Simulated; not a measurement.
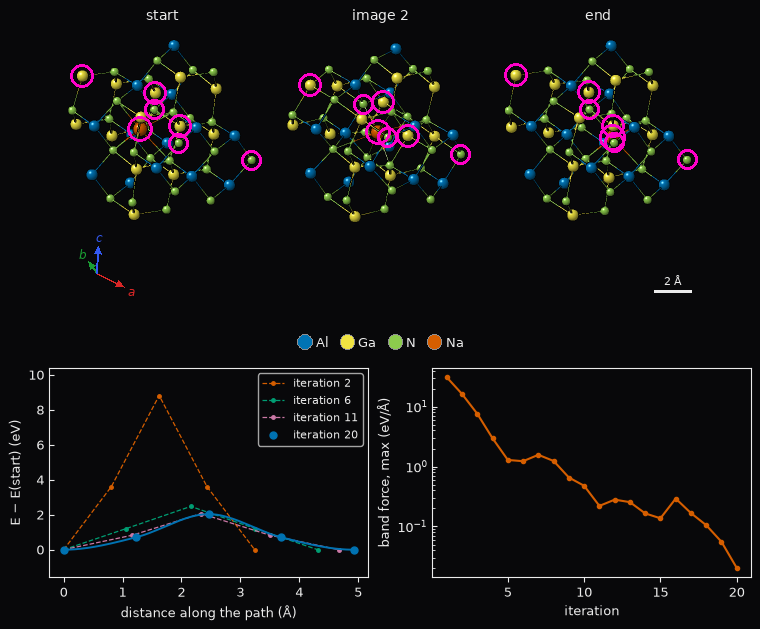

NEB run on a defect cell of composition NaAl₄Ga₄N₈ (cell charge +1) (17 atoms in the cell). Images are numbered from 0 (start) to 4 (end). The plot follows the band through its iterations. Style: ball-and-stick. Shown: the atoms within 5.2 Å of the middle of the path, slightly off an axis. The atoms that move most are ringed. Bonds to atoms that aren't drawn are left out.

Level of theory: DFT PBE, scalar-relativistic, plane waves, PAW. Settings: plane-wave cutoff 420 eV; k-point mesh 2 × 2 × 2; Gaussian smearing 0.02 eV; 3 movable images; climbing image.

Question: How did the profile develop, and is the result final?

Answer: The run is converged, with reservations. The band converged in 20 iterations. The largest component of the band force went from 31 to 0.02 eV/Å. The climbing image converged on the top of the path. Its curvatures weren't checked. The first iteration put the highest image at 16.95 eV. The barrier is about 2.04 eV in both directions, with image 2 at the top; the ends have the same energy.

Limits of the set-up: the periodic images lie only 6.0 Å apart, so the values are limited by the cell's size; the cell is charged, on a uniform background, and energies carry no finite-size correction.

Cost: a run of the PBE path search behind this (17 atoms in its input) took 89 s of wall time on 4 threads of Intel Xeon Platinum 8488C (Sapphire Rapids), with a peak memory of 0.85 GiB. Command: `dft run input.yaml --threads 4 --pin off --max-ram 8192MiB --backend cpu --events-out ev --progress --plain --runs-dir out`. The host was shared, and the program was a development build.
